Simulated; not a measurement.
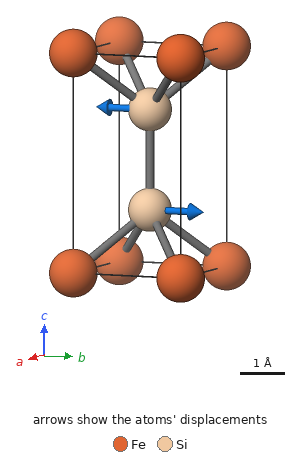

The lowest optical mode of a crystal of FeSi₂, space group P4/mmm (No. 123), at the zone centre. The blue arrows are the displacements of the atoms (eigenvector over the root of the mass), of arbitrary overall length and sign. A ball-and-stick model of the cell of the calculation, seen slightly off an axis.

Method: DFT PBE, scalar-relativistic, plane waves, PAW. Set-up: plane-wave cutoff 420 eV; k-point mesh 18 × 18 × 10; occupations fermi dirac; smearing width 0.15 eV; no spin polarisation.

The frequencies depend somewhat on the k-mesh and the smearing.

Question: Is the structure stable against all modes at this point?

Answer: Yes: this softest mode has a real frequency, and so have all others here. That speaks for this wave vector alone: the rest of the zone wasn't checked in this run. This is the E_g mode (doubly degenerate; one member of the set is drawn) at 222 cm⁻¹, the lowest optical level, Raman-active by symmetry. The Fe atoms stay at rest; all motion is along b; atoms of one kind move against one another, with no net shift of their sublattice.

Cost: the PBE phonon run behind this needed 3.1 min of wall time on one thread of Intel Xeon Platinum 8259CL (Skylake/Cascade Lake), with a peak memory of 1.5 GiB. Command: `dft run input.yaml --threads 1 --pin off --max-ram 2560MiB --backend cpu --events-out ev --progress --plain --runs-dir out`. The host was shared with other jobs. The program was a development build.
